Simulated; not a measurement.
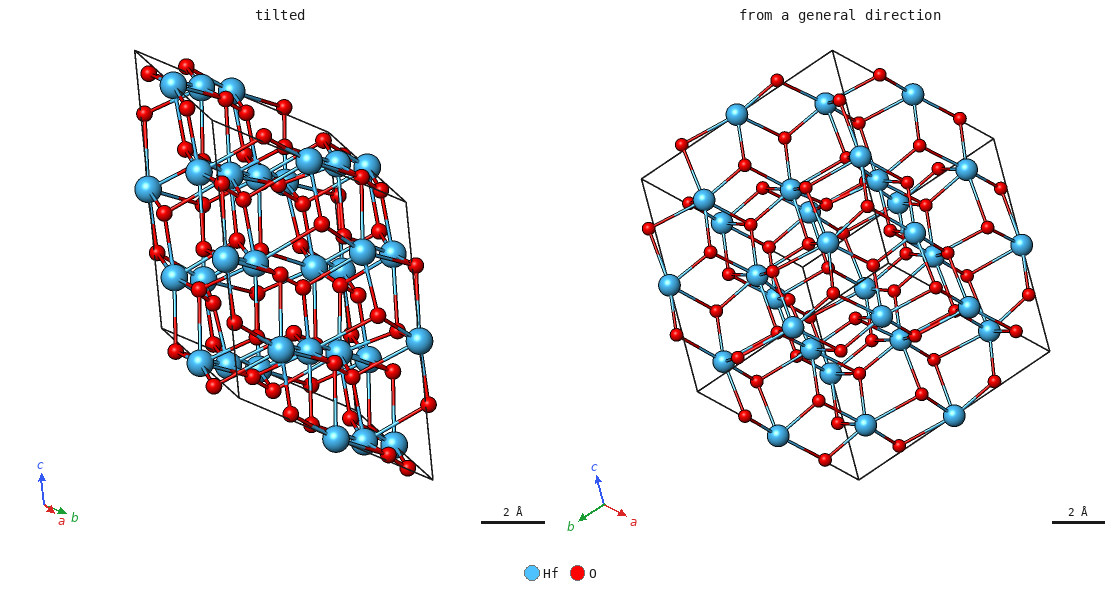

Drawn in the ball-and-stick manner and seen slightly off an axis and from a general direction. The supercell is outlined; an atom on or near a face, edge or corner is repeated at each equivalent position. The host is HfO2, in a cell of 48 sites, and the cell is neutral.

What defect is present?

A hafnium vacancy. Around the empty site lie four O at about 2.2 Å.

Electronic-structure method: DFT PBE, scalar-relativistic, plane waves, PAW. Parameters: cutoff 420 eV, a 2×2×2 mesh of k-points, Gaussian smearing of 0.01 eV, collinear spins.

Does a spin moment come with the defect?

Yes, a net moment of 4.0 μB per cell in this solution.

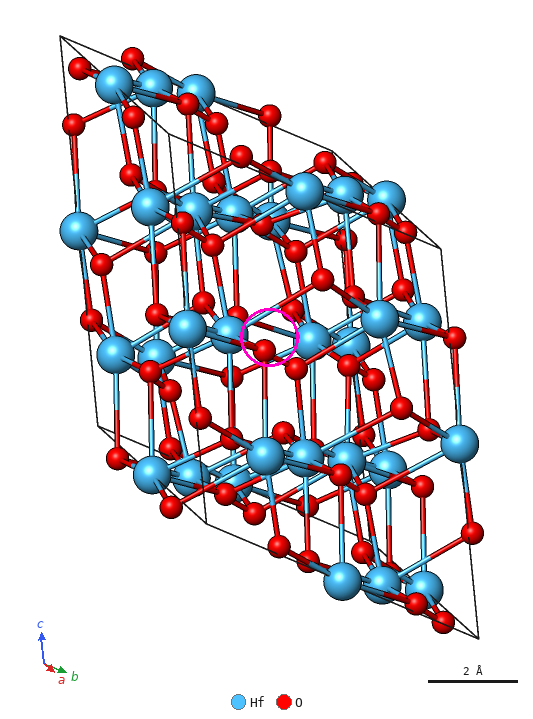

The same cell with a ring at the defect's site.

The atoms were relaxed in the host's cell with the program, DFT PBE, scalar-relativistic, plane waves, PAW.

The PBE relaxation behind this (47 atoms in its input) needed 2.1 min on 4 threads of virtual AMD Turin (Zen 5), with a peak memory of 3.9 GiB. The machine was shared with other jobs. The program was a development build.
